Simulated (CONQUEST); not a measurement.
**A series of single points on Pd**

System: Pd (2 atoms in the cell).
Method: Kohn-Sham DFT of a periodic cell, PBEsol, PseudoDojo NC PBEsol, no spin polarisation (CONQUEST 1.3).

The 7 runs differ only in the geometry, by an even scaling of the cell at fixed fractional positions. The structure derives from a Materials Project entry.

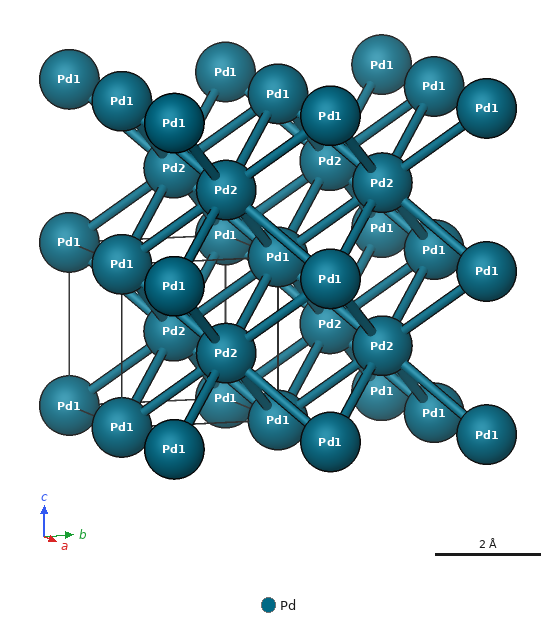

Figure 1. The structure of run 4 (ball-and-stick view of the cell of the calculation, repeated 2 × 2 × 2, seen slightly off an axis; atoms are numbered from 1 in the order of the input).

**Input of run 4**
```
IO.Title Pd
IO.Coordinates coords.dat
IO.FractionalAtomicCoords T
IO.Iprint 2
IO.Iprint_init 1
General.NumberOfSpecies 1
General.PseudopotentialType hamann
AtomMove.TypeOfRun static
AtomMove.FullStress T
Grid.PointsAlongX 32
Grid.PointsAlongY 32
Grid.PointsAlongZ 32
DM.SolutionMethod diagon
Diag.MPMesh T
Diag.GammaCentred T
Diag.MPMeshX 8
Diag.MPMeshY 8
Diag.MPMeshZ 8
Diag.kT 0.00183747
minE.SCTolerance 1e-6
SC.MaxIters 100
IO.AtomChargeOutput T
%block ChemicalSpeciesLabel
1 106.420 Pd
%endblock
```

Command:
```bash
OMP_NUM_THREADS=1 Conquest
```

Lattice vectors (Å) and fractional positions of run 4:
```
   3.144562    0.000000    0.000000
   0.000000    3.144562    0.000000
   0.000000    0.000000    3.144562
Pd  0.000000  0.000000  0.000000
Pd  0.500000  0.500000  0.500000
```

Run 2 has the same physical settings and fractional positions; its lattice vectors (Å) are:
```
   3.102063    0.000000    0.000000
   0.000000    3.102063    0.000000
   0.000000    0.000000    3.102063
```

**Results, with one run withheld**

```tsv
run	volume per atom (Å³)	free energy per atom, from the lowest run given (meV)	pressure (GPa)
1	14.614	0.00	2.88
2	14.925	?	?
3	15.236	5.74	−5.38
4	15.547	19.20	−8.54
5	15.858	38.50	−11.29
6	16.169	62.57	−13.68
7	16.480	91.19	−15.86
```

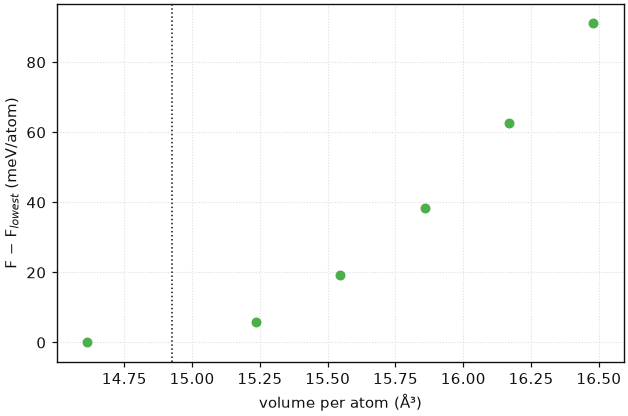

Figure 2. Free energy per atom of the runs given; the dotted line marks run 2.

Estimate the energy of run 2 from the others.

A cubic polynomial in V^(−2/3) (the Birch–Murnaghan form), fitted to the 6 runs given, misses them by at most 0.08 meV per atom. With x = V^(−2/3) − 0.15996 Å⁻², it reads F = 23.851 − 8484.8 x + 6.8301e+05 x² + 4.1306e+06 x³ (meV per atom). At run 2 it gives −0.99 meV per atom, and the run itself gives −1.05. The slope of the fit gives a pressure −dF/dV of −1.58 GPa there, and the run prints −1.57 GPa. The fit has its minimum at 14.805 Å³ per atom, where V d²F/dV² gives 200 GPa: the bulk modulus at this level, since symmetry fixes the shape and the positions.

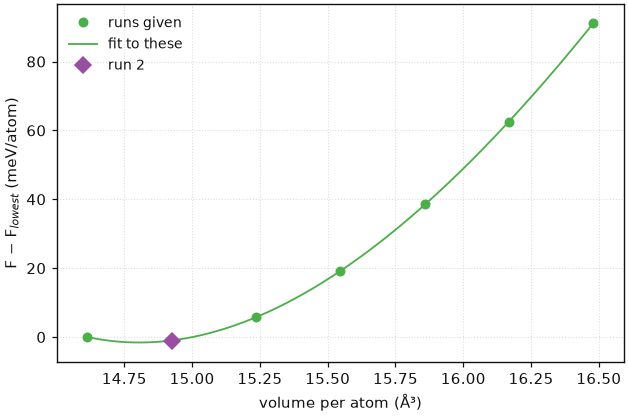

Figure 3. The fit and the withheld run.

**Some lines of the output (run 2)**
```
[...]
          DFT Total Energy                 :      -270.753721341136213 Ha
          Free Energy (E-TS)               :      -270.787052434696136 Ha
          DFT Total Energy                 :      -270.784197468652565 Ha
          Free Energy (E-TS)               :      -270.786135021101359 Ha
          DFT Total Energy                 :      -270.785238380111650 Ha
          Free Energy (E-TS)               :      -270.786072126308341 Ha
          DFT Total Energy                 :      -270.785242604885639 Ha
          Free Energy (E-TS)               :      -270.786071449378596 Ha
          DFT Total Energy                 :      -270.785241908834053 Ha
          Free Energy (E-TS)               :      -270.786071602433367 Ha
          DFT Total Energy                 :      -270.785242092400949 Ha
      | Free Energy as E-TS      =      -270.786071602433367 Ha
      |* DFT total energy        =      -270.785242092400949 Ha
    force: Average pressure:     -1.56756265 GPa
```

Notes: With a small basis of atomic orbitals these values can differ much from converged plane-wave results.

Cost: 7 timed runs behind this (PBEsol equation of state) needed 1.7 to 2.3 min of wall time each (median 2.1 min), on one thread of Intel Xeon Platinum 8259CL (Skylake/Cascade Lake). The hosts were shared with other jobs.
